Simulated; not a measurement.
# Al3Ru2 (I4/mmm): notebook

The runs below take Al3Ru2 through relaxation of cell and atoms, with LDA, r2SCAN.

Everything below comes from runs of the program. Logs are shortened: lines on timing, memory, paths and dates and some standing lists are left out, and cuts for length are marked.

### 1 The crystal as given

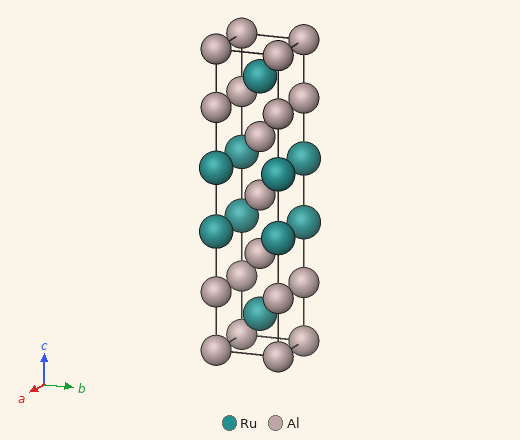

The structure, seen slightly off an axis (ruthenium teal, aluminium light grey).

The cell comes from a database or a generator and needn't be the stable form of this composition.

### 2 Relaxation of cell and atoms, LDA

Input file input.yaml:

```yaml
crystal:
  lattice:
    - [-1.538900875, 1.538900875, 7.14310203]
    - [1.538900875, -1.538900875, 7.14310203]
    - [1.538900875, 1.538900875, -7.14310203]
  atoms:
    - { symbol: Ru, position: [0.39413143, 0.39413143, 0.0] }
    - { symbol: Ru, position: [0.60586857, 0.60586857, 0.0] }
    - { symbol: Al, position: [0.19381538, 0.19381538, 0.0] }
    - { symbol: Al, position: [0.80618462, 0.80618462, 0.0] }
    - { symbol: Al, position: [0.0, 0.0, 0.0] }
hamiltonian:
  xc: lda
  pseudopotentials: { kind: paw }
kpoints:
  mp_grid: { grid: [12, 12, 12] }
scf:
  occupations: { method: fermi_dirac, width: 0.05 }
output:
  forces: true
  stress: true
  eigenvalues: true
  write_density: true
  write_potential: true
  elf: true
  volumetric_format: npy
relax:
  f_tol: 0.01
  max_steps: 40
  cell: { stress_tol: 0.05 }
```

Potentials or basis: built-in PAW.

Started as:

```bash
$ dft run input.yaml --threads 2 --pin off --max-ram 5632MiB --backend cpu --events-out ev --progress --plain --runs-dir out
```

Output:

```text
Warning: RAYON_NUM_THREADS=2 ignored (pool sized by the plan → 2); use --threads N
basis.fft_grid_basis auto: the FFT boxes are laid along the combinations [[1, -1, 0], [0, 1, 0], [1, 0, 1]] of the cell's own vectors, 4.353, 7.467 and 3.078 Å long. The dense box has 30×50×24 points. Along the cell's own vectors, as sized, it would have 50×50×50, 3.47 times as many. Of the 16 symmetry operations that the crystal satisfies within crystal.symmetry.tolerance (time reversal apart; of a slab, those that keep its plane) the dense box along the cell's own vectors carries 16, and the one as laid loses 14 of those. basis.fft_grid_basis: typed keeps the cell's own vectors: state it where this run's energies or levels are differenced outside the engine with another run's, or held beside a run that keeps those vectors. Those combinations have planes normal to reciprocal vector 3, as the cell's own vectors have. Each planar average written beside output.write_density, output.write_potential has a row for each plane of the box: 24. The volumetric files lie along those combinations, not along the cell's own vectors: a cube or XSF file states them, and fields.json those of NumPy files.
Engine: dft, x86_64-unknown-linux-gnu
Pseudopotentials: kind: paw
Pseudopotential: Ru, paw, valence charge 16, recommended cutoff 420 eV (normal), Ru.paw
Pseudopotential: Al, paw, valence charge 3, recommended cutoff 420 eV (normal), Al.paw
Functional definition: SPW92
  exchange = slater_x
  correlation = pw_c
Crystal: 5 atoms, lattice volume = 67.666 Å³
Basis set: ecut = 420 eV, 1331 PW (Γ), FFT grids on a1−a2, a2, a1+a3
Bands: 26, of which v1, the nominal top of the filled ones, is band 21 counted from 1 (20 counted from 0)
Symmetry: 16 space group operations
Space group: I4/mmm (ITA 139), of the structure as read, at distance tolerance 4.1e-5 Å
k-points: 163 of 1728
Non-local potential: Ru, projectors of the file, l = 0: 3, l = 1: 2, l = 2: 2, l = 3: 1
Non-local potential: Al, projectors of the file, l = 0: 2, l = 1: 2, l = 2: 1
PAW form: soft (Blöchl's): semilocal exchange-correlation on the pseudo side does not see the compensation charge
PAW frozen core: Ru, regenerated for the run's functional, and the local potential with it (the file was generated under x = pbe(κ = 0.804, μ = 0.2195149727645171), c = pbe(β = 0.06672455060314922))
PAW frozen core: Al, regenerated for the run's functional, and the local potential with it (the file was generated under x = pbe(κ = 0.804, μ = 0.2195149727645171), c = pbe(β = 0.06672455060314922))
PAW one-centre angular grid: Ru, 590 points (default); XC on 64 Gauss nodes
PAW one-centre angular grid: Al, 110 points (default); XC on 64 Gauss nodes
Initial density: superposition of atomic densities (neutral atoms: chi_scale 0, normalization atom), corrected by the library's trained network
Initial wavefunctions: pseudopotential atomic-orbital guess
Functional: x = slater, c = lda
SCF iter   1: F=—  HF=-13058.645982 eV  |F-HF|=—  |Δ(HF+E_count)|=         —  Δρ=4.64e-3  dr2=2.43e-2  ethr=1.77e-3  ⟨swp⟩=6.8  Hψ=20046  notcnv=0
preconditioner: auto → Kerker (q_TF=auto, 2.510 Å⁻¹)  [metal: Δε(μ)=0.019 eV  Ē_g=6.584 eV  σ=0.050 eV  W_gap=0.09  n_scr=20 (ndim 8)  ℏωp=22.6 eV  f_vac=0.000  D(μ)=1.66/eV (n_scr^D=12)]
SCF iter   2: F=—  HF=-13058.644031 eV  |F-HF|=—  |Δ(HF+E_count)|=   1.95e-3  Δρ=2.71e-3  dr2=9.59e-3  ethr=5.92e-5  ⟨swp⟩=1.0  Hψ=5547  notcnv=0
SCF iter   3: F=—  HF=-13058.642661 eV  |F-HF|=—  |Δ(HF+E_count)|=   1.37e-3  Δρ=3.83e-4  dr2=1.08e-4  ethr=2.34e-5  ⟨swp⟩=2.0  Hψ=5477  notcnv=0
SCF iter   4: F=—  HF=-13058.642632 eV  |F-HF|=—  |Δ(HF+E_count)|=   2.88e-5  Δρ=9.60e-5  dr2=1.16e-5  ethr=2.63e-7  ⟨swp⟩=2.1  Hψ=7160  notcnv=0
SCF iter   5: F=—  HF=-13058.642630 eV  |F-HF|=—  |Δ(HF+E_count)|=   2.78e-6  Δρ=3.46e-5  dr2=1.40e-6  ethr=2.82e-8  ⟨swp⟩=1.8  Hψ=5015  notcnv=0
SCF iter   6: F=-13058.642629 eV  HF=-13058.642629 eV  |F-HF|=2.00e-8  |Δ(HF+E_count)|=   2.63e-7  Δρ=8.90e-6  dr2=3.61e-8  ethr=2.44e-10  ⟨swp⟩=8.9  Hψ=28538  notcnv=0
SCF 1 converged in 6 iterations: F = -13058.642629 eV  dr2 = 3.61e-8
relax step   1: F+E_penalty+E_count = -13058.64262930 eV  Δ(F+E_penalty+E_count) = +0.000e0 eV  max|allowed force component| = 1.066e-1 eV/Å  Δτ_max = 0.0000 Å  P = -5.482 GPa  Ω = 67.666 Å³  (6 SCF iters, dr2 threshold 1.00e-7 eV, accepted)
Crystal: 5 atoms, lattice volume = 65.300 Å³
Basis set: ecut = 420 eV, 1267 PW (Γ), FFT grids on a1−a2, a2, a1+a3
Initial density: handed on by an earlier stage of this run
Initial wavefunctions: those handed on with the density
iter 1 solved again at ethr=5.76e-5 eV; its pass at ethr=3.10e-3 eV (dr2=2.36e-2 eV) is discarded
SCF iter   1: F=—  HF=-13058.678178 eV  |F-HF|=—  |Δ(HF+E_count)|=         —  Δρ=4.77e-3  dr2=2.00e-2  ethr=5.76e-5  ⟨swp⟩=1.0  Hψ=21572  notcnv=0
preconditioner: auto → Kerker (q_TF=auto, 2.525 Å⁻¹)  [metal: Δε(μ)=0.021 eV  Ē_g=6.812 eV  σ=0.050 eV  W_gap=0.11  n_scr=20 (ndim 8)  ℏωp=23.0 eV  f_vac=0.000  D(μ)=1.52/eV (n_scr^D=4)]
SCF iter   2: F=—  HF=-13058.674415 eV  |F-HF|=—  |Δ(HF+E_count)|=   3.76e-3  Δρ=2.22e-3  dr2=3.82e-3  ethr=4.88e-5  ⟨swp⟩=1.0  Hψ=4238  notcnv=0
SCF iter   3: F=—  HF=-13058.673631 eV  |F-HF|=—  |Δ(HF+E_count)|=   7.84e-4  Δρ=4.08e-4  dr2=7.20e-5  ethr=9.31e-6  ⟨swp⟩=2.0  Hψ=5530  notcnv=0
SCF iter   4: F=—  HF=-13058.673622 eV  |F-HF|=—  |Δ(HF+E_count)|=   8.69e-6  Δρ=8.86e-5  dr2=6.85e-6  ethr=1.76e-7  ⟨swp⟩=2.3  Hψ=6794  notcnv=0
[... 35 lines left out ...]
SCF iter   4: F=-13058.675892 eV  HF=-13058.675892 eV  |F-HF|=1.82e-12  |Δ(HF+E_count)|=  1.18e-10  Δρ=9.17e-8  dr2=2.36e-12  ethr=1.00e-12  ⟨swp⟩=1.3  Hψ=4305  notcnv=0
iter 5 did not close the SCF: its close was put off for the readings that it lacked (scf_convergence_deferred on its scf_iter line)
SCF iter   5: F=-13058.675892 eV  HF=-13058.675892 eV  |F-HF|=5.46e-12  |Δ(HF+E_count)|=    0.00e0  Δρ=1.89e-8  dr2=1.61e-13  ethr=1.00e-12  ⟨swp⟩=1.0  Hψ=4238  notcnv=0
iter 6 did not close the SCF: its close was put off for the readings that it lacked (scf_convergence_deferred on its scf_iter line)
SCF iter   6: F=-13058.675892 eV  HF=-13058.675892 eV  |F-HF|=1.82e-12  |Δ(HF+E_count)|=    0.00e0  Δρ=3.76e-9  dr2=5.05e-15  ethr=1.00e-12  ⟨swp⟩=1.0  Hψ=4238  notcnv=0
iter 7 did not close the SCF: its close was put off for the readings that it lacked (scf_convergence_deferred on its scf_iter line)
SCF iter   7: F=-13058.675892 eV  HF=-13058.675892 eV  |F-HF|=3.64e-12  |Δ(HF+E_count)|=  1.82e-12  Δρ=8.41e-10  dr2=2.77e-16  ethr=1.00e-12  ⟨swp⟩=1.0  Hψ=4238  notcnv=0
SCF iter   8: F=-13058.675892 eV  HF=-13058.675892 eV  |F-HF|=1.82e-12  |Δ(HF+E_count)|=  3.64e-12  Δρ=1.91e-10  dr2=1.36e-17  ethr=1.00e-12  ⟨swp⟩=2.0  Hψ=10512  notcnv=0
SCF 5 converged in 8 iterations: F = -13058.675892 eV  dr2 = 1.36e-17
relax step   5: F+E_penalty+E_count = -13058.67589228 eV  Δ(F+E_penalty+E_count) = +5.124e-4 eV  max|allowed force component| = 2.188e-3 eV/Å  Δτ_max = 0.0000 Å  P = -0.032 GPa  Ω = 65.788 Å³  stress off target by 4.94e-2 GPa  SCF on the basis re-selected at this cell (its energy is not comparable with the rows above)  (8 SCF iters)
basis re-selected at this cell: Δ(F+E_penalty+E_count) = +5.124e-4 eV, ΔP = -0.015 GPa vs the last step (what re-selecting the basis moved, of the pressure what is left beyond the Pulay correction that the steps carried, after the strain that the cell walked since its last selection, with what the two solves' SCF thresholds leave and, on support functions, any second-order correction that the steps lacked; it is no measure of the basis error at this ecutwfc). This SCF's stress stands 4.94e-2 GPa from its target on what of the cell is left free (relax.cell.stress_tol is 5.00e-2 GPa) and its largest allowed force component is 2.19e-3 eV/Å (relax.f_tol is 1.00e-2 eV/Å): within both
SCF converged after 8 iterations
Free energy (F): -13058.675892 eV
Harris-Foulkes:  -13058.675892 eV  (|F-HF|=1.82e-12)
Internal energy: -13058.663034 eV  (E = F + TS)
E sigma→0 (E₀):  -13058.669463 eV
Entropy (-TS):   -0.012858 eV (-2.572 meV/atom)
Fermi energy:    15.005708 eV
--- Per-component energies (eV) ---
  E_band       = -256.387793
  E_kinetic    = 1115.785237
  E_local      = -4053.574838  (includes V_loc(G=0)·N_el)
  E_nonlocal   = 732.322932
  E_hartree    = 1494.135400
  E_xc         = -503.631942
  E_vxc        = -574.134505  (∫ρ·V_xc dr)
  E_paw        = -8015.326847  (= ΣΔE_a)
  E_vpaw       = -465.056963  (= ΣTr[D̂ρ^β])
  E_aug_tail   = -0.000456  (compensation charges beyond the density's cutoff)
  E_ewald      = -3829.683039
  E_core_change = 1.310520  (= ΣΔE_core)
  E_smearing   = -0.012858  (= −TS)
  E_closure    = 0.000000  (closes the sum)
  Σ components = -13058.675892   (vs F -13058.675892, Δ=0.00e0)
--- Forces (eV/Å), atoms counted from 1 ---
  atom   1  Ru     0.00000000     0.00000000    -0.00218791
  atom   2  Ru    -0.00000000     0.00000000     0.00218791
  atom   3  Al     0.00000000    -0.00000000    -0.00118780
  atom   4  Al    -0.00000000    -0.00000000     0.00118780
  atom   5  Al     0.00000000     0.00000000     0.00000000
  max |Σ_I F_I| component: 6.07e-18 eV/Å
--- Stress (GPa, compression-positive) ---
       -0.049400       0.000000       0.000000
        0.000000      -0.049400      -0.000000
        0.000000       0.000000       0.001491
  P = ⅓ Tr σ = -0.0324 GPa (-0.324 kbar)
--- Band table (eV; the first three rows and the last of 163) ---
  k-point 0: bands = ["-56.7590", "-56.7509", "-26.8917", "-26.8198", "-26.8198", "-26.8107", "-26.8107", "-26.7832", "4.5067", "7.5030", "7.6839", "11.1581", "11.3675", "11.6461", "13.4426", "13.5555", "13.5555", "14.1145", "14.1145", "14.7543", "14.9029", "18.4765", "19.7099", "20.5099", "20.5099", "21.0592"]
  k-point 1: bands = ["-56.7573", "-56.7492", "-26.8889", "-26.8312", "-26.8302", "-26.8217", "-26.8210", "-26.7810", "4.7477", "7.6451", "7.9475", "11.2522", "11.4613", "11.7184", "13.3366", "13.3636", "13.6371", "13.9152", "14.0214", "14.4199", "14.6120", "18.7645", "19.3518", "19.8410", "19.9546", "20.6717"]
  k-point 2: bands = ["-56.7528", "-56.7447", "-26.8814", "-26.8615", "-26.8587", "-26.8511", "-26.8490", "-26.7751", "5.4462", "8.0469", "8.6743", "11.4967", "11.7179", "11.8473", "12.8292", "13.1845", "13.5291", "13.5350", "13.6328", "13.9159", "14.0380", "18.3106", "18.7483", "19.8516", "20.0222", "20.0511"]
  k-point 162: bands = ["-56.7589", "-56.7509", "-26.8898", "-26.8199", "-26.8199", "-26.8106", "-26.8106", "-26.7852", "4.9964", "5.7838", "9.5735", "10.8372", "11.2748", "11.7576", "12.9869", "13.3354", "13.3354", "14.4603", "14.4603", "14.7710", "14.8853", "17.4604", "19.3816", "19.3816", "20.7435", "22.1312"]
--- Relaxed structure (4 steps of the walk, 4 accepted, 1 SCFs on fresh bases) ---
  F+E_penalty+E_count = -13058.67589228 eV   max|allowed force component| = 2.188e-3 eV/Å   (the final SCF, on the basis selected at the relaxed cell)
  cell:  # Å, volume = 65.7878 Å³
    - [-1.5247507626897567, 1.5247507626897567, 7.074371045079115]
    - [1.5247507626897567, -1.5247507626897567, 7.074371045079115]
    - [1.5247507626897567, 1.5247507626897567, -7.074371045079115]
  atoms:
    - { symbol: Ru, position: [0.39448878247895214, 0.39448878247895214, 6.9200965103614e-37] }
    - { symbol: Ru, position: [0.6055112175210482, 0.6055112175210482, -7.276531437902842e-36] }
    - { symbol: Al, position: [0.19378911929536322, 0.19378911929536322, 1.382815349421706e-36] }
    - { symbol: Al, position: [0.806210880704637, 0.806210880704637, -1.530032781243833e-35] }
    - { symbol: Al, position: [-5.0752474191502006e-20, -5.0752474191501994e-20, 7.52853709418059e-36] }
```

Wall time 20 s (2 threads of Intel Xeon 6975P-C (Granite Rapids), shared host); peak memory 0.55 GiB.

Results:

```yaml
Free_energy: -13058.6759 eV
Relaxed_volume: 13.16 Å³/atom
Relaxed_cell: a = 7.396 Å, b = 7.396 Å, c = 7.396 Å, α = 156.20°, β = 156.20°, γ = 33.90°
Space_group_after_relaxing_to_0.05_Å: I4/mmm (No. 139)
Energy_gained_by_relaxing: 6.7 meV/atom
Ionic_steps: 5
Pressure_after_relaxing: 0.0 GPa
Band_gap_on_the_k_mesh: none (metal or under the smearing width)
```

Forces in eV/Å, atoms in the order of the input:
```
Ru   0.000  0.000 -0.002
Ru   0.000  0.000  0.002
Al   0.000  0.000 -0.001
Al   0.000  0.000  0.001
Al   0.000  0.000  0.000
```

Step by step:
| step | energy change (eV) | largest force (eV/Å) | volume (Å³) |
| --- | --- | --- | --- |
| 1 | 0.0000 | 0.1066 | 67.67 |
| 2 | -0.0310 | 0.1032 | 65.30 |
| 3 | -0.0337 | 0.0155 | 65.81 |
| 4 | -0.0338 | 0.0023 | 65.79 |
| 5 | -0.0333 | 0.0022 | 65.79 |

Final structure:
```
Ru Al
1.0
    -1.52475    1.52475    7.07437
     1.52475   -1.52475    7.07437
     1.52475    1.52475   -7.07437
Ru Al
2 3
Direct
  0.39449 0.39449 0.00000
  0.60551 0.60551 0.00000
  0.19379 0.19379 0.00000
  0.80621 0.80621 0.00000
  0.00000 0.00000 0.00000
```

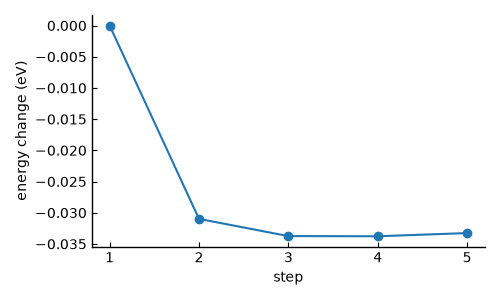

Energy along the run.

The maps below are laid out on the conventional cell.

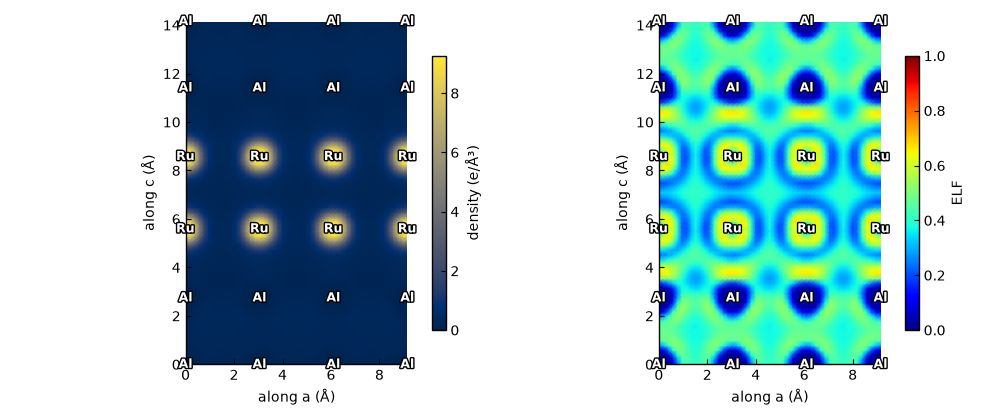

Density (left) and ELF (right) in the ac plane at y = 0.000 (fractional), which holds Ru and Al. Only atoms in the plane are labelled. Both are smooth PAW fields of the valence electrons: close to the nuclei they are not physical.

ELF peaks at 0.66 on the Al–Ru line, 1.0 Å from Al; 0.58 beside Al, off the lines to its neighbours, 1.1 Å from Al; 0.51 in the shell around Al, 1.1 Å from Al.

Caveat: the plane-wave basis is chosen anew once the cell has moved, so the energies of steps on either side of that aren't comparable; the PAW data sets come from PBE, with cores solved anew for the run's functional, which leaves a small shift of forces and pressure.

### 3 Relaxation of cell and atoms, r2SCAN

input.yaml, as its differences from that of step 2:

```diff
@@ -12,3 +12,3 @@
 hamiltonian:
-  xc: lda
+  xc: r2scan
   pseudopotentials: { kind: paw }
```

Potentials or basis: built-in PAW.

Started as:

```bash
$ dft run input.yaml --threads 2 --pin off --max-ram 5632MiB --backend cpu --events-out ev --progress --plain --runs-dir out
```

Wall time 34 s (2 threads of Intel Xeon 6975P-C (Granite Rapids), shared host); peak memory 0.81 GiB.

It converged, with:

| Quantity | Value |
| --- | --- |
| Free energy | -13406.4830 eV |
| Relaxed volume | 13.52 Å³/atom |
| Relaxed cell | a = 7.471 Å, b = 7.471 Å, c = 7.471 Å, α = 156.25°, β = 156.25°, γ = 33.84° |
| Space group after relaxing (to 0.05 Å) | I4/mmm (No. 139) |
| Energy gained by relaxing | 0.1 meV/atom |
| Ionic steps | 4 |
| Pressure after relaxing | 0.0 GPa |
| Band gap on the k mesh | none (metal or under the smearing width) |

The path:
```
step  energy change (eV)  largest force (eV/Å)  volume (Å³)
   1              0.0000                0.0633        67.67
   2             -0.0004                0.0155        67.55
   3             -0.0005                0.0020        67.59
   4             -0.0004                0.0018        67.59
```

Final structure:
```xyz
5
Lattice="-1.5376 1.5376 7.1472 1.5376 -1.5376 7.1472 1.5376 1.5376 -7.1472" Properties=species:S:1:pos:R:3 pbc="T T T"
Ru    0.0000    0.0000    5.6377
Ru    0.0000    0.0000    8.6567
Al    0.0000    0.0000    2.7721
Al    0.0000    0.0000   11.5223
Al    0.0000    0.0000    0.0000
```

Levels at points of the mesh, in eV from the Fermi level:
```
              k point  band 19  band 20  band 21  band 22  band 23  band 24
   (0.00, 0.00, 0.00)    -0.95    -0.33    -0.19     3.66     4.92     5.80
  (0.00, 0.00, -0.50)     0.60     0.66     1.28     1.33     2.07     2.35
  (0.00, -0.50, 0.00)    -1.81    -1.21    -0.45     1.46     1.80     4.33
(-0.50, -0.50, -0.50)    -0.61    -0.31    -0.21     2.56     4.66     4.66
```

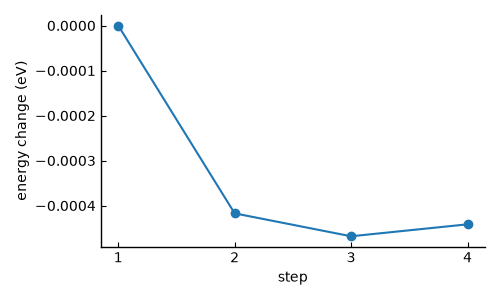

Energy along the run.

Axes a, b and c in the maps are those of the conventional cell.

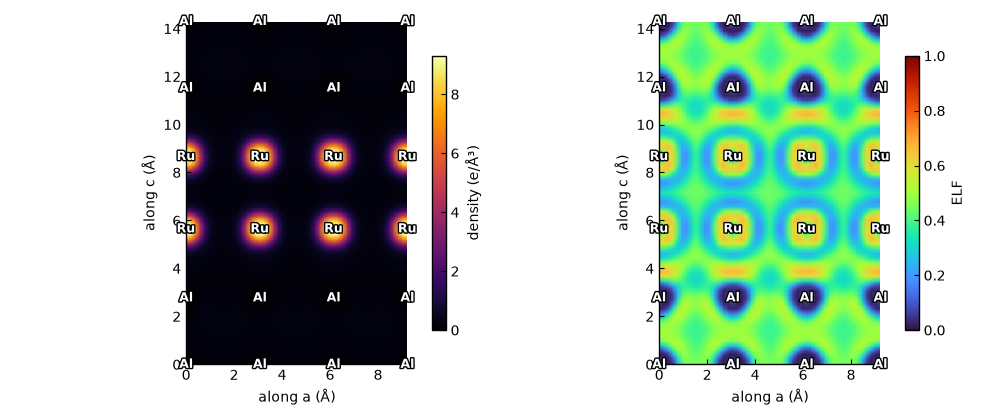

Density (left) and ELF (right) in the ac plane at y = 0.000 (fractional), which holds Ru and Al. Only atoms in the plane are labelled. Both are smooth PAW fields of the valence electrons: close to the nuclei they are not physical.

The highest ELF values outside the cores: 0.68 on the Al–Ru line, 1.1 Å from Al; 0.58 beside Al, off the lines to its neighbours, 1.1 Å from Al; 0.51 in the shell around Al, 1.1 Å from Al.

Caveat: the plane-wave basis is chosen anew once the cell has moved, so the energies of steps on either side of that aren't comparable; the PAW data sets come from PBE, with cores solved anew for the run's functional, which leaves a small shift of forces and pressure.
